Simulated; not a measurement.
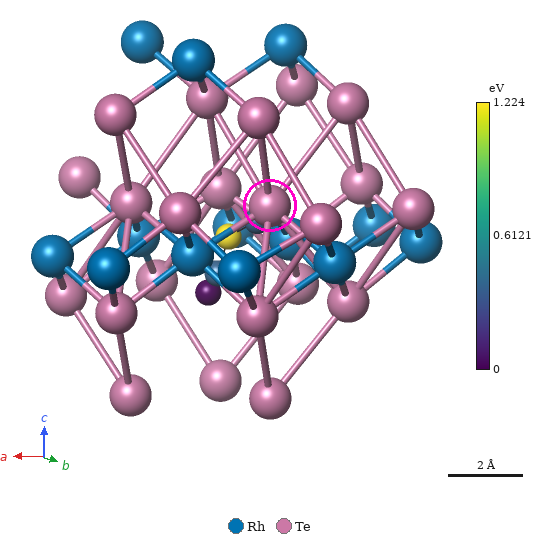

NEB run on a defect cell of composition Te$_{15}$Rh$_{8}$ with a Te vacancy (23 atoms in the cell). Images are numbered from 0 (start) to 4 (end). The start is drawn whole; smaller spheres mark the moving atoms (Te) in the later images, joined by lines and coloured by the energy of the image relative to the start. The picture is a ball-and-stick view of the atoms within 5.9 Å of the middle of the path, seen from a free direction. The moving atom is ringed, with any periodic copies. Bonds to atoms that aren't drawn are left out.

Level of theory: DFT, PAW plane waves, PBE. Run with plane-wave cutoff 420 eV; k-point mesh 2 × 2 × 2; cold smearing 0.15 eV; 3 movable images; climbing image; force threshold 0.05 eV/Å; iteration limit 40.

> What moves, how far, and at what cost in energy?

It is a vacancy jump: a nearby atom moves into the empty site and leaves its own site empty. A Te atom travels furthest, 3.38 Å from end to end, along [2 −2 −3], on a path that bends up to 0.49 Å away from the straight line. At the highest image its nearest neighbour (Rh) is 2.52 Å away, against 2.64 Å at the start, and the surrounding atoms stand up to 0.37 Å off the mean of their end positions. The barrier is about 1.22 eV in both directions, with image 2 at the top; the ends have the same energy. The band converged in 14 iterations. The largest component of the band force went from 7.6 to 0.043 eV/Å. The climbing image converged on the top of the path. Its curvatures weren't checked.

Limits of the set-up: the k-point mesh is coarse for a cell with partly filled bands; the periodic images lie only 7.8 Å apart, so the values are limited by the cell's size.

Time and hardware: the run behind this (23 atoms in its input) took 12 min of wall time on 4 threads of Intel Xeon 6975P-C (Granite Rapids), with a peak memory of 4.5 GiB. The command was `dft run input.yaml --threads 4 --pin off --max-ram 8192MiB --backend cpu --events-out ev --progress --plain --runs-dir out`. The host was shared, so the time is rough. The program was a development build.
